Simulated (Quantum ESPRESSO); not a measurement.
## EuMg$_{2}$Sb$_{2}$: 7 runs along one coordinate

System: EuMg$_{2}$Sb$_{2}$ (P-3m1, 5 atoms in the cell).
Method: Kohn-Sham DFT of a periodic cell, PBEsol, SSSP 1.3 efficiency PBE, spin-polarised (Quantum ESPRESSO 7.5).

The 7 runs differ only in the geometry, by an even scaling of the cell at fixed fractional positions. The structure derives from an entry of the Crystallography Open Database.

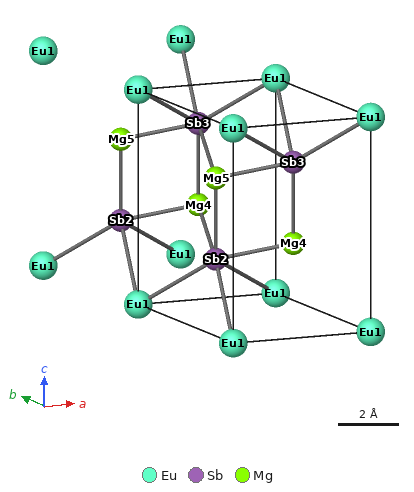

Figure 1. The structure of run 4 (ball-and-stick view of the cell of the calculation, repeated 1 × 2 × 1, seen at an oblique angle; atoms are numbered from 1 in the order of the input). An atom can appear more than once, as a periodic image.

**Input of run 4**
```
&CONTROL
  calculation = 'scf'
  prefix = 'pwscf'
  outdir = './tmp'
  pseudo_dir = './pseudo'
  tprnfor = .true.
  tstress = .true.
  disk_io = 'nowf'
/
&SYSTEM
  ibrav = 0
  nat = 5
  ntyp = 3
  ecutwfc = 55
  ecutrho = 440
  nbnd = 38
  input_dft = 'pbesol'
  occupations = 'smearing'
  smearing = 'fd'
  degauss = 0.00367493
  nspin = 2
  starting_magnetization(1) = 0.4118
  starting_magnetization(2) = 0
  starting_magnetization(3) = 0
/
&ELECTRONS
  conv_thr = 1d-09
  electron_maxstep = 120
  mixing_beta = 0.3
/
ATOMIC_SPECIES
Eu   151.9640 Eu.paw.z_17.atompaw.wentzcovitch.v1.2.upf
Sb   121.7600 sb_pbe_v1.4.uspp.F.UPF
Mg    24.3050 Mg.pbe-n-kjpaw_psl.0.3.0.UPF
CELL_PARAMETERS angstrom
   4.6950000000    0.0000000000    0.0000000000
  -2.3475000000    4.0659892708    0.0000000000
   0.0000000000    0.0000000000    7.7240000000
ATOMIC_POSITIONS crystal
Eu     0.0000000000    0.0000000000    0.0000000000
Sb     0.3333333333    0.6666666667    0.2529000000
Sb     0.6666666667    0.3333333333    0.7471000000
Mg     0.6666666667    0.3333333333    0.3692000000
Mg     0.3333333333    0.6666666667    0.6308000000
K_POINTS automatic
7 7 4 0 0 0
```

Command:
```bash
OMP_NUM_THREADS=1 mpirun -n 2 pw.x -nk 2 -in pw.in > pw.out
```

Run 5 differs from it as follows:
```diff
-   4.6950000000    0.0000000000    0.0000000000
-  -2.3475000000    4.0659892708    0.0000000000
-   0.0000000000    0.0000000000    7.7240000000
+   4.7260936214    0.0000000000    0.0000000000
+  -2.3630468107    4.0929171368    0.0000000000
+   0.0000000000    0.0000000000    7.7751538086
```

**Results, with one run withheld**

```csv
run,volume per atom (Å³),"free energy per atom, from the lowest run given (meV)",pressure (GPa)
1,27.721,2.23,1.10
2,28.310,0.00,0.13
3,28.900,1.25,−0.80
4,29.490,5.63,−1.60
5,30.080,?,?
6,30.670,22.51,−2.95
7,31.259,34.46,−3.51
```

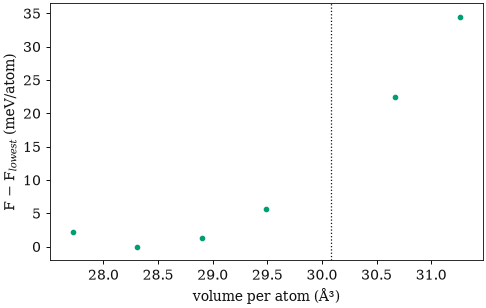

Figure 2. Free energy per atom of the runs given; the dotted line marks run 5.

What should run 5 give?

A cubic polynomial in V^(−2/3) (the Birch–Murnaghan form), fitted to the 6 runs given, misses them by under 0.01 meV per atom. With x = V^(−2/3) − 0.10510 Å⁻², it reads F = 4.3157 − 3657.4 x + 7.6866e+05 x² + 7.4359e+05 x³ (meV per atom). At run 5 it gives 12.81 meV per atom, and the run itself gives 12.81. The slope of the fit gives a pressure −dF/dV of −2.31 GPa there, and the run prints −2.29 GPa. The fit has its minimum at 28.383 Å³ per atom, where V d²F/dV² gives 44.9 GPa. Cell shape and fractional positions are held, so this is the stiffness under even scaling; the relaxed bulk modulus wasn't computed.

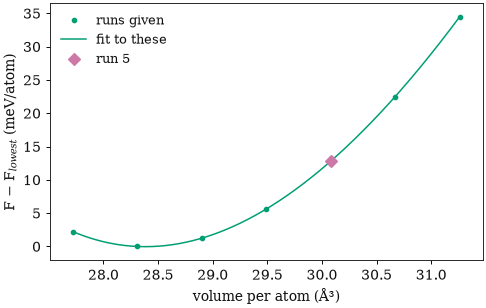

Figure 3. The fit and the withheld run.

**Some lines of the output (run 5)**
```
[...]
     total energy              =   -1069.98279696 Ry
     total energy              =   -1069.98271736 Ry
     total energy              =   -1069.98263515 Ry
     total energy              =   -1069.98267362 Ry
     total energy              =   -1069.98269167 Ry
     total energy              =   -1069.98269454 Ry
     total energy              =   -1069.98269460 Ry
     total energy              =   -1069.98269465 Ry
     total energy              =   -1069.98269466 Ry
     the Fermi energy is     7.6849 ev
!    total energy              =   -1069.98269466 Ry
     The total energy is F=E-TS. E is the sum of the following terms:
     Computing stress (Cartesian axis) and pressure
          total   stress  (Ry/bohr**3)                   (kbar)     P=      -22.90
```

Notes: Further notes kept with the run: potentials made for another functional. Points of doubt noted for this run: potentials made for another functional.

Time and hardware: 7 timed runs behind this (PBEsol single point; inputs of 5 atoms) took 11 to 16 min of wall time each (median 11 min), on 2 MPI ranks of Arm Neoverse V1. The hosts were shared, so the times are rough.
